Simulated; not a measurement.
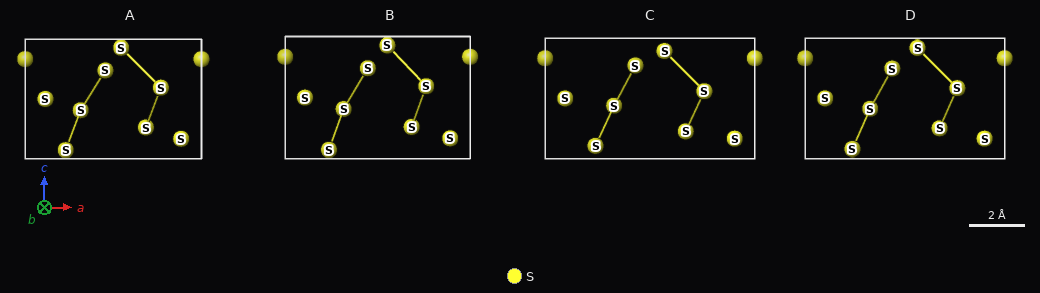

4 geometries from one relaxation of a crystal of S (set up in P3_221), in shuffled order. Style: ball-and-stick. Shown: the cell of the calculation, along the b axis.

Case: relaxed again under DFT PBE, scalar-relativistic, plane waves, PAW.

These are results of an electronic-structure code, DFT PBE, scalar-relativistic, plane waves, PAW, not measurements. Set-up: plane-wave cutoff 420 eV; k-point mesh 6 × 6 × 6; occupations gaussian; smearing width 0.02 eV; no spin polarisation; cell and atoms relaxed; force threshold 0.005 eV/Å; at most 50 steps.

Order the frames from highest to lowest energy.

Answer. A, B, D, C. They are steps 0, 1, 5, 18, at +37.6 meV per atom, +16.8 meV per atom, +4.1 meV per atom relative to the last. The largest moves relative to the cell, 0.24 Å, are those of S atoms. The volume changes by +42.6 %, with a = b 7.455 → 8.865 Å (+18.9 %), c 4.379 → 4.416 Å (+0.8 %). Some distances before and after: S–S 2.083 → 2.078 Å. The space group stays P3_221 (No. 154). The energy falls by 37.6 meV per atom in 15 accepted moves (18 points after the start). Largest force component: 0.033 eV/Å at the start, 0.0041 eV/Å at the end. Pressure: 1.95 GPa at the start and 0.02 GPa at the end. The line search rejected the trial step at point 11 of the run, counted from 0. The SCF was repeated twice at an unchanged geometry on a basis and grid sized afresh for the cell, which shifted the energy by 2.6 meV per atom at most. The run took 4.5 min on 2 threads of Arm Neoverse V1 (shared host), peak memory 0.62 GiB.
